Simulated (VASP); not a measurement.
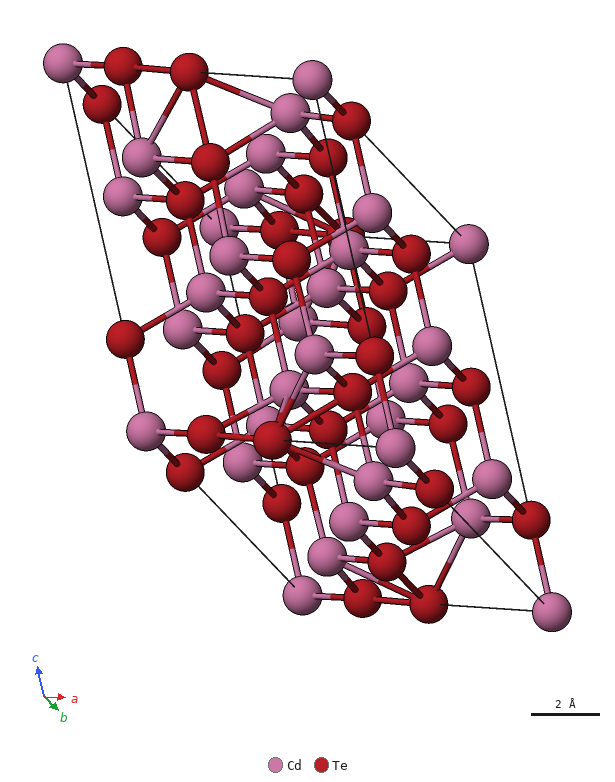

The structure as given in the input (ball-and-stick view of the cell of the calculation, seen at an oblique angle). An atom can appear more than once, as a periodic image.

## Run report: Cd16Te17, geometry relaxation (part 1 of 8)

System: Cd16Te17 (defect cell, 33 atoms in the cell).
Method: Kohn-Sham DFT of a periodic cell, PBE, VASP PAW PBE potentials, recommended, no spin polarisation (VASP 6.6.1).

The structure derives from an entry of the Crystallography Open Database. The run did not end well.

## INCAR
```
SYSTEM = Cd16Te17
  PREC = Normal
  ENCUT = 450
  EDIFF = 1E-6
  ISMEAR = 0
  SIGMA = 0.01
  LREAL = Auto
  LASPH = .True.
  NELM = 80
  ALGO = Normal
  ISIF = 2
  LWAVE = .False.
  LCHARG = .False.
  GGA = PE
  IBRION = 2
  NSW = 70
  EDIFFG = -0.025
  ICORELEVEL = 1
  ISYM = 0
  LUSENCCL = .False.
```

## KPOINTS
```
Automatic mesh
0
Monkhorst
  2 2 2
  0 0 0
```

## POSCAR
```
Cd16Te17
1.0
    6.6222820000      6.6222820000      6.6222820000
   -6.6222820000     -6.6222820000      6.6222820000
    6.6222820000     -6.6222820000     -6.6222820000
Cd Te
16 17
Direct
    0.0000000000      0.2500000000      0.7500000000
    0.2400996400      0.9882249500      0.7498797400
    0.0000000000      0.5000000000      0.5000000000
    0.2500000000      0.2500000000      0.5000000000
    0.5000000000      0.0000000000      0.5000000000
    0.5025566900      0.7485072400      0.7461236000
    0.7500000000      0.5000000000      0.7500000000
    0.0000000000      0.0000000000      0.0000000000
    0.0000000000      0.7500000000      0.2500000000
    0.2500000000      0.5000000000      0.2500000000
    0.5013058600      0.2469555800      0.2453064000
    0.7515277400      0.0104279900      0.2477248100
    0.7500000000      0.7500000000      0.5000000000
    0.2578326500      0.7494446900      0.0052392500
    0.5000000000      0.5000000000      0.0000000000
    0.7553279700      0.2575272300      0.0138839100
    0.2500000000      0.2500000000      0.7500000000
    0.5076564100      0.0027798500      0.7549186600
    0.2500000000      0.5000000000      0.5000000000
    0.5000000000      0.2500000000      0.5000000000
    0.7500000000      0.0000000000      0.5000000000
    0.7500000000      0.7500000000      0.7500000000
    0.0000000000      0.5000000000      0.7500000000
    0.2451526500      0.9934392900      0.0000604500
    0.2500000000      0.7500000000      0.2500000000
    0.5000000000      0.5000000000      0.2500000000
    0.7559882000      0.2487233500      0.2514463500
    0.0000000000      0.0000000000      0.2500000000
    0.0000000000      0.7500000000      0.5000000000
    0.4960197800      0.7494755300      0.0016734900
    0.7500000000      0.5000000000      0.0000000000
    0.0000000000      0.2500000000      0.0000000000
    0.5046247700      0.0026023400      0.0000148900
```

Machine: 1 × NVIDIA H100 80GB, 1 thread of AMD EPYC (Zen 3), 1656 GiB of memory available, shared host.

Launch command:
```bash
cat potpaw_PBE.64/Cd/POTCAR potpaw_PBE.64/Te/POTCAR > POTCAR
mpirun -np 1 vasp_std > vasp.out
```

## OSZICAR
```
N       E                     dE             d eps       ncg     rms          rms(c)
DAV:   1     0.181985469102E+04    0.18199E+04   -0.12003E+05  1408   0.130E+03
DAV:   2     0.465722673305E+02   -0.17733E+04   -0.17226E+04  1560   0.323E+02
DAV:   3    -0.759165082678E+02   -0.12249E+03   -0.12125E+03  1600   0.820E+01
DAV:   4    -0.785852624451E+02   -0.26688E+01   -0.26584E+01  1624   0.104E+01
DAV:   5    -0.786318007822E+02   -0.46538E-01   -0.46513E-01  1632   0.146E+00    0.260E+01
DAV:   6    -0.751031505326E+02    0.35287E+01   -0.83654E+00  1520   0.106E+01    0.198E+01
DAV:   7    -0.749612446489E+02    0.14191E+00   -0.39796E+00  1512   0.417E+00    0.486E+00
DAV:   8    -0.749227008255E+02    0.38544E-01   -0.50388E-01  1480   0.269E+00    0.271E+00
DAV:   9    -0.749258788978E+02   -0.31781E-02   -0.55526E-02  1496   0.806E-01    0.680E-01
DAV:  10    -0.749254584839E+02    0.42041E-03   -0.12349E-02  1512   0.399E-01    0.187E-01
DAV:  11    -0.749256540244E+02   -0.19554E-03   -0.18077E-03  1544   0.142E-01    0.132E-01
DAV:  12    -0.749257736823E+02   -0.11966E-03   -0.29807E-04  1512   0.440E-02    0.613E-02
DAV:  13    -0.749259183767E+02   -0.14469E-03   -0.10388E-04  1472   0.201E-02    0.293E-02
DAV:  14    -0.749259660002E+02   -0.47624E-04   -0.50723E-05  1496   0.175E-02    0.117E-02
DAV:  15    -0.749259709779E+02   -0.49777E-05   -0.61704E-06  1264   0.715E-03    0.486E-03
DAV:  16    -0.749259727547E+02   -0.17769E-05   -0.21843E-06  1088   0.368E-03    0.239E-03
DAV:  17    -0.749259731842E+02   -0.42940E-06   -0.65304E-07   912   0.159E-03
   1 F= -.74925973E+02 E0= -.74924898E+02  d E =-.749260E+02
       N       E                     dE             d eps       ncg     rms          rms(c)
DAV:   1    -0.755786824486E+02   -0.65271E+00   -0.13629E+02  1408   0.237E+01    0.540E+00
DAV:   2    -0.757732282146E+02   -0.19455E+00   -0.23491E+00  1528   0.296E+00    0.210E+00
DAV:   3    -0.757732362253E+02   -0.80107E-05   -0.59598E-02  1552   0.621E-01    0.182E+00
DAV:   4    -0.757722406104E+02    0.99561E-03   -0.58684E-03  1584   0.225E-01    0.111E+00
DAV:   5    -0.757719436554E+02    0.29696E-03   -0.26479E-03  1576   0.161E-01    0.191E-01
DAV:   6    -0.757719821900E+02   -0.38535E-04   -0.71471E-04  1520   0.938E-02    0.151E-01
DAV:   7    -0.757719803016E+02    0.18885E-05   -0.75970E-05  1528   0.277E-02    0.955E-02
DAV:   8    -0.757719904463E+02   -0.10145E-04   -0.40604E-05  1528   0.140E-02    0.313E-02
DAV:   9    -0.757719893726E+02    0.10736E-05   -0.73765E-06  1264   0.931E-03    0.145E-02
DAV:  10    -0.757719900429E+02   -0.67027E-06   -0.14558E-06  1016   0.281E-03
   2 F= -.75771990E+02 E0= -.75770870E+02  d E =-.846017E+00
       N       E                     dE             d eps       ncg     rms          rms(c)
DAV:   1    -0.758090975051E+02   -0.37108E-01   -0.15115E+02  1408   0.262E+01    0.568E+00
DAV:   2    -0.760216805621E+02   -0.21258E+00   -0.25706E+00  1504   0.339E+00    0.217E+00
DAV:   3    -0.760174655664E+02    0.42150E-02   -0.91942E-02  1544   0.104E+00    0.172E+00
DAV:   4    -0.760161204910E+02    0.13451E-02   -0.12007E-02  1528   0.260E-01    0.124E+00
DAV:   5    -0.760157093447E+02    0.41115E-03   -0.29449E-03  1576   0.175E-01    0.301E-01
DAV:   6    -0.760157007200E+02    0.86247E-05   -0.11144E-03  1536   0.134E-01    0.150E-01
DAV:   7    -0.760156694637E+02    0.31256E-04   -0.35311E-04  1496   0.644E-02    0.108E-01
DAV:   8    -0.760156739373E+02   -0.44736E-05   -0.71844E-05  1552   0.192E-02    0.587E-02
DAV:   9    -0.760156758101E+02   -0.18728E-05   -0.14492E-05  1288   0.874E-03    0.304E-02
DAV:  10    -0.760156763647E+02   -0.55460E-06   -0.51582E-06  1232   0.628E-03
   3 F= -.76015676E+02 E0= -.76014198E+02  d E =-.108970E+01
       N       E                     dE             d eps       ncg     rms          rms(c)
DAV:   1    -0.760182506669E+02   -0.25749E-02   -0.28036E+00  1440   0.371E+00    0.626E-01
DAV:   2    -0.760219297993E+02   -0.36791E-02   -0.44272E-02  1528   0.417E-01    0.208E-01
DAV:   3    -0.760219198710E+02    0.99282E-05   -0.11166E-03  1568   0.897E-02    0.158E-01
DAV:   4    -0.760219038142E+02    0.16057E-04   -0.13351E-04  1544   0.427E-02    0.980E-02
DAV:   5    -0.760218936559E+02    0.10158E-04   -0.67782E-05  1544   0.277E-02    0.195E-02
DAV:   6    -0.760218931738E+02    0.48216E-06   -0.12954E-05  1536   0.136E-02    0.130E-02
DAV:   7    -0.760218933365E+02   -0.16273E-06   -0.23409E-06  1088   0.434E-03
   4 F= -.76021893E+02 E0= -.76020484E+02  d E =-.109592E+01
       N       E                     dE             d eps       ncg     rms          rms(c)
DAV:   1    -0.761491944918E+02   -0.12730E+00   -0.12620E+02  1408   0.243E+01    0.177E+00
DAV:   2    -0.762198331338E+02   -0.70639E-01   -0.80702E-01  1536   0.224E+00    0.686E-01
DAV:   3    -0.762177991378E+02    0.20340E-02   -0.17980E-02  1536   0.473E-01    0.440E-01
DAV:   4    -0.762172348681E+02    0.56427E-03   -0.23457E-03  1544   0.156E-01    0.287E-01
DAV:   5    -0.762169405347E+02    0.29433E-03   -0.11687E-03  1568   0.100E-01    0.761E-02
DAV:   6    -0.762169588987E+02   -0.18364E-04   -0.21800E-04  1608   0.434E-02    0.386E-02
DAV:   7    -0.762169599530E+02   -0.10543E-05   -0.38934E-05  1520   0.134E-02    0.242E-02
DAV:   8    -0.762169612871E+02   -0.13342E-05   -0.42203E-06  1208   0.642E-03    0.124E-02
DAV:   9    -0.762169621731E+02   -0.88598E-06   -0.22678E-06   992   0.439E-03
   5 F= -.76216962E+02 E0= -.76215735E+02  d E =-.195069E+00
       N       E                     dE             d eps       ncg     rms          rms(c)
DAV:   1    -0.761031591951E+02    0.11380E+00   -0.45300E+02  1408   0.460E+01    0.344E+00
DAV:   2    -0.764004727361E+02   -0.29731E+00   -0.32873E+00  1536   0.488E+00    0.151E+00
DAV:   3    -0.763908260993E+02    0.96466E-02   -0.70444E-02  1528   0.948E-01    0.911E-01
DAV:   4    -0.763889072247E+02    0.19189E-02   -0.94840E-03  1544   0.267E-01    0.588E-01
DAV:   5    -0.763882693133E+02    0.63791E-03   -0.24338E-03  1576   0.151E-01    0.355E-01
DAV:   6    -0.763879878040E+02    0.28151E-03   -0.22152E-03  1528   0.175E-01    0.203E-01
DAV:   7    -0.763878475231E+02    0.14028E-03   -0.48733E-04  1528   0.789E-02    0.831E-02
DAV:   8    -0.763878494577E+02   -0.19346E-05   -0.74906E-05  1544   0.219E-02    0.537E-02
DAV:   9    -0.763878481219E+02    0.13358E-05   -0.18925E-05  1504   0.148E-02    0.118E-02
DAV:  10    -0.763878505927E+02   -0.24708E-05   -0.63823E-06  1320   0.620E-03    0.500E-03
DAV:  11    -0.763878513462E+02   -0.75351E-06   -0.65148E-07   872   0.210E-03
   6 F= -.76387851E+02 E0= -.76386560E+02  d E =-.365958E+00
       N       E                     dE             d eps       ncg     rms          rms(c)
DAV:   1    -0.763801497130E+02    0.77009E-02   -0.36334E+01  1408   0.126E+01    0.873E-01
DAV:   2    -0.764004621942E+02   -0.20312E-01   -0.22392E-01  1536   0.111E+00    0.535E-01
DAV:   3    -0.763991278760E+02    0.13343E-02   -0.65770E-03  1528   0.328E-01    0.272E-01
DAV:   4    -0.763988715846E+02    0.25629E-03   -0.94714E-04  1520   0.118E-01    0.188E-01
DAV:   5    -0.763987136337E+02    0.15795E-03   -0.61324E-04  1560   0.706E-02    0.662E-02
DAV:   6    -0.763987145755E+02   -0.94177E-06   -0.13979E-04  1584   0.321E-02    0.214E-02
DAV:   7    -0.763987156449E+02   -0.10694E-05   -0.25687E-05  1512   0.131E-02    0.129E-02
DAV:   8    -0.763987160286E+02   -0.38371E-06   -0.19525E-06  1040   0.417E-03
   7 F= -.76398716E+02 E0= -.76397402E+02  d E =-.376823E+00
       N       E                     dE             d eps       ncg     rms          rms(c)
DAV:   1    -0.764979326559E+02   -0.99217E-01   -0.15274E+02  1408   0.269E+01    0.257E+00
DAV:   2    -0.765980895088E+02   -0.10016E+00   -0.13439E+00  1552   0.284E+00    0.101E+00
DAV:   3    -0.765958235773E+02    0.22659E-02   -0.43315E-02  1552   0.528E-01    0.713E-01
DAV:   4    -0.765943138886E+02    0.15097E-02   -0.28293E-03  1536   0.156E-01    0.428E-01
DAV:   5    -0.765938251524E+02    0.48874E-03   -0.23890E-03  1536   0.111E-01    0.909E-02
DAV:   6    -0.765938598616E+02   -0.34709E-04   -0.33369E-04  1544   0.499E-02    0.672E-02
DAV:   7    -0.765938630173E+02   -0.31557E-05   -0.27666E-05  1368   0.971E-03    0.434E-02
DAV:   8    -0.765938689852E+02   -0.59679E-05   -0.14985E-05  1400   0.973E-03    0.124E-02
DAV:   9    -0.765938702687E+02   -0.12835E-05   -0.23945E-06  1176   0.469E-03    0.477E-03
DAV:  10    -0.765938707277E+02   -0.45898E-06   -0.33194E-07   832   0.141E-03
   8 F= -.76593871E+02 E0= -.76593868E+02  d E =-.195155E+00
       N       E                     dE             d eps       ncg     rms          rms(c)
DAV:   1    -0.749980630992E+02    0.15958E+01   -0.15106E+03  1408   0.834E+01    0.108E+01
DAV:   2    -0.767395025119E+02   -0.17414E+01   -0.18572E+01  1536   0.125E+01    0.504E+00
DAV:   3    -0.767223297633E+02    0.17173E-01   -0.24321E-01  1576   0.222E+00    0.324E+00
DAV:   4    -0.767158474407E+02    0.64823E-02   -0.34836E-02  1536   0.598E-01    0.196E+00
DAV:   5    -0.767148314005E+02    0.10160E-02   -0.11816E-02  1536   0.275E-01    0.445E-01
DAV:   6    -0.767149594743E+02   -0.12807E-03   -0.18079E-03  1520   0.141E-01    0.196E-01
DAV:   7    -0.767149788460E+02   -0.19372E-04   -0.21578E-04  1536   0.380E-02    0.140E-01
DAV:   8    -0.767149999069E+02   -0.21061E-04   -0.44140E-05  1480   0.208E-02    0.549E-02
DAV:   9    -0.767150086102E+02   -0.87033E-05   -0.14300E-05  1512   0.126E-02    0.175E-02
DAV:  10    -0.767150110312E+02   -0.24210E-05   -0.20228E-06  1016   0.438E-03    0.772E-03
DAV:  11    -0.767150119465E+02   -0.91533E-06   -0.71822E-07   896   0.183E-03
   9 F= -.76715012E+02 E0= -.76715012E+02  d E =-.316296E+00
       N       E                     dE             d eps       ncg     rms          rms(c)
DAV:   1    -0.766126264086E+02    0.10238E+00   -0.19952E+02  1408   0.294E+01    0.285E+00
DAV:   2    -0.767793568216E+02   -0.16673E+00   -0.18170E+00  1536   0.306E+00    0.985E-01
DAV:   3    -0.767777758204E+02    0.15810E-02   -0.26249E-02  1576   0.421E-01    0.704E-01
DAV:   4    -0.767770113750E+02    0.76445E-03   -0.30290E-03  1504   0.125E-01    0.366E-01
DAV:   5    -0.767769491791E+02    0.62196E-04   -0.78069E-04  1536   0.673E-02    0.964E-02
DAV:   6    -0.767769710561E+02   -0.21877E-04   -0.97836E-05  1544   0.247E-02    0.363E-02
DAV:   7    -0.767769762991E+02   -0.52430E-05   -0.20475E-05  1392   0.916E-03    0.263E-02
DAV:   8    -0.767769784198E+02   -0.21207E-05   -0.27916E-06  1200   0.415E-03    0.121E-02
DAV:   9    -0.767769793774E+02   -0.95757E-06   -0.13853E-06  1064   0.258E-03
  10 F= -.76776979E+02 E0= -.76776979E+02  d E =-.378263E+00
       N       E                     dE             d eps       ncg     rms          rms(c)
DAV:   1    -0.767544335929E+02    0.22545E-01   -0.24932E+02  1408   0.328E+01    0.281E+00
DAV:   2    -0.769525511222E+02   -0.19812E+00   -0.22219E+00  1536   0.344E+00    0.119E+00
DAV:   3    -0.769510720999E+02    0.14790E-02   -0.39257E-02  1592   0.480E-01    0.816E-01
DAV:   4    -0.769499220122E+02    0.11501E-02   -0.26806E-03  1544   0.126E-01    0.478E-01
DAV:   5    -0.769495831424E+02    0.33887E-03   -0.20672E-03  1536   0.980E-02    0.146E-01
DAV:   6    -0.769496411396E+02   -0.57997E-04   -0.37993E-04  1576   0.366E-02    0.821E-02
DAV:   7    -0.769496422106E+02   -0.10710E-05   -0.63458E-05  1504   0.130E-02    0.505E-02
DAV:   8    -0.769496496641E+02   -0.74535E-05   -0.16964E-05  1264   0.879E-03    0.196E-02
DAV:   9    -0.769496511471E+02   -0.14831E-05   -0.70683E-06  1408   0.617E-03    0.481E-03
DAV:  10    -0.769496518006E+02   -0.65345E-06   -0.91705E-07   984   0.210E-03
  11 F= -.76949652E+02 E0= -.76949652E+02  d E =-.172672E+00
       N       E                     dE             d eps       ncg     rms          rms(c)
DAV:   1    -0.766384620849E+02    0.31119E+00   -0.44202E+02  1408   0.440E+01    0.413E+00
DAV:   2    -0.770191403107E+02   -0.38068E+00   -0.42028E+00  1528   0.491E+00    0.175E+00
DAV:   3    -0.770164797639E+02    0.26605E-02   -0.67623E-02  1600   0.687E-01    0.118E+00
DAV:   4    -0.770144266780E+02    0.20531E-02   -0.48049E-03  1568   0.165E-01    0.726E-01
DAV:   5    -0.770137397582E+02    0.68692E-03   -0.38377E-03  1528   0.135E-01    0.213E-01
DAV:   6    -0.770138414652E+02   -0.10171E-03   -0.73756E-04  1584   0.512E-02    0.120E-01
DAV:   7    -0.770138430835E+02   -0.16183E-05   -0.90482E-05  1504   0.146E-02    0.841E-02
DAV:   8    -0.770138556400E+02   -0.12556E-04   -0.28074E-05  1400   0.112E-02    0.387E-02
DAV:   9    -0.770138588237E+02   -0.31837E-05   -0.17571E-05  1512   0.845E-03    0.106E-02
DAV:  10    -0.770138598515E+02   -0.10278E-05   -0.17610E-06  1128   0.264E-03    0.687E-03
DAV:  11    -0.770138609921E+02   -0.11406E-05   -0.12382E-06   944   0.243E-03    0.267E-03
DAV:  12    -0.770138611280E+02   -0.13591E-06   -0.25540E-07   808   0.130E-03
  12 F= -.77013861E+02 E0= -.77013861E+02  d E =-.236882E+00
       N       E                     dE             d eps       ncg     rms          rms(c)
DAV:   1    -0.770134028243E+02    0.45817E-03   -0.13449E+02  1408   0.235E+01    0.211E+00
DAV:   2    -0.771289704459E+02   -0.11557E+00   -0.12705E+00  1512   0.246E+00    0.831E-01
DAV:   3    -0.771278917353E+02    0.10787E-02   -0.19376E-02  1568   0.336E-01    0.578E-01
DAV:   4    -0.771270610404E+02    0.83069E-03   -0.17649E-03  1536   0.102E-01    0.302E-01
DAV:   5    -0.771269653226E+02    0.95718E-04   -0.11124E-03  1536   0.703E-02    0.764E-02
DAV:   6    -0.771269910686E+02   -0.25746E-04   -0.13250E-04  1552   0.214E-02    0.532E-02
DAV:   7    -0.771269919887E+02   -0.92016E-06   -0.99364E-06  1224   0.619E-03
  13 F= -.77126992E+02 E0= -.77126992E+02  d E =-.113131E+00
       N       E                     dE             d eps       ncg     rms          rms(c)
DAV:   1    -0.766239539855E+02    0.50304E+00   -0.55920E+02  1408   0.488E+01    0.535E+00
DAV:   2    -0.771958179138E+02   -0.57186E+00   -0.61517E+00  1528   0.585E+00    0.225E+00
DAV:   3    -0.771913876141E+02    0.44303E-02   -0.82700E-02  1568   0.892E-01    0.149E+00
DAV:   4    -0.771882540234E+02    0.31336E-02   -0.80118E-03  1568   0.215E-01    0.905E-01
DAV:   5    -0.771875593851E+02    0.69464E-03   -0.49146E-03  1536   0.152E-01    0.234E-01
DAV:   6    -0.771876754099E+02   -0.11602E-03   -0.72290E-04  1544   0.569E-02    0.145E-01
DAV:   7    -0.771876781566E+02   -0.27468E-05   -0.47682E-05  1536   0.128E-02    0.114E-01
DAV:   8    -0.771876907533E+02   -0.12597E-04   -0.32517E-05  1480   0.144E-02    0.421E-02
DAV:   9    -0.771876960014E+02   -0.52481E-05   -0.10094E-05  1320   0.776E-03    0.134E-02
DAV:  10    -0.771876968938E+02   -0.89245E-06   -0.66817E-07   840   0.206E-03
  14 F= -.77187697E+02 E0= -.77187697E+02  d E =-.173836E+00
       N       E                     dE             d eps       ncg     rms          rms(c)
DAV:   1    -0.772227278721E+02   -0.35032E-01   -0.16043E+02  1408   0.278E+01    0.277E+00
DAV:   2    -0.773676680576E+02   -0.14494E+00   -0.15985E+00  1512   0.290E+00    0.931E-01
DAV:   3    -0.773663128409E+02    0.13552E-02   -0.25462E-02  1592   0.441E-01    0.706E-01
DAV:   4    -0.773652655109E+02    0.10473E-02   -0.26179E-03  1528   0.143E-01    0.377E-01
DAV:   5    -0.773651291721E+02    0.13634E-03   -0.14811E-03  1536   0.979E-02    0.766E-02
DAV:   6    -0.773651630065E+02   -0.33834E-04   -0.21000E-04  1528   0.336E-02    0.590E-02
DAV:   7    -0.773651631035E+02   -0.97029E-07   -0.10580E-05  1440   0.740E-03    0.452E-02
DAV:   8    -0.773651663211E+02   -0.32176E-05   -0.10714E-05  1432   0.702E-03    0.114E-02
DAV:   9    -0.773651668776E+02   -0.55653E-06   -0.17606E-06  1088   0.358E-03
  15 F= -.77365167E+02 E0= -.77365167E+02  d E =-.177470E+00
       N       E                     dE             d eps       ncg     rms          rms(c)
DAV:   1    -0.772539927772E+02    0.11117E+00   -0.20508E+02  1408   0.316E+01    0.318E+00
DAV:   2    -0.774408206414E+02   -0.18683E+00   -0.20613E+00  1512   0.337E+00    0.106E+00
DAV:   3    -0.774391267365E+02    0.16939E-02   -0.32942E-02  1592   0.530E-01    0.794E-01
DAV:   4    -0.774378835492E+02    0.12432E-02   -0.32209E-03  1528   0.157E-01    0.450E-01
DAV:   5    -0.774376586553E+02    0.22489E-03   -0.19556E-03  1536   0.114E-01    0.900E-02
DAV:   6    -0.774377071509E+02   -0.48496E-04   -0.29429E-04  1520   0.402E-02    0.672E-02
```

Run time: the PBE relaxation behind this (33 atoms in its input) lasted 2.1 h of wall time on one NVIDIA H100 GPU, with one MPI rank of AMD EPYC 7R13 (Zen 3). The machine and GPU were shared with other jobs.
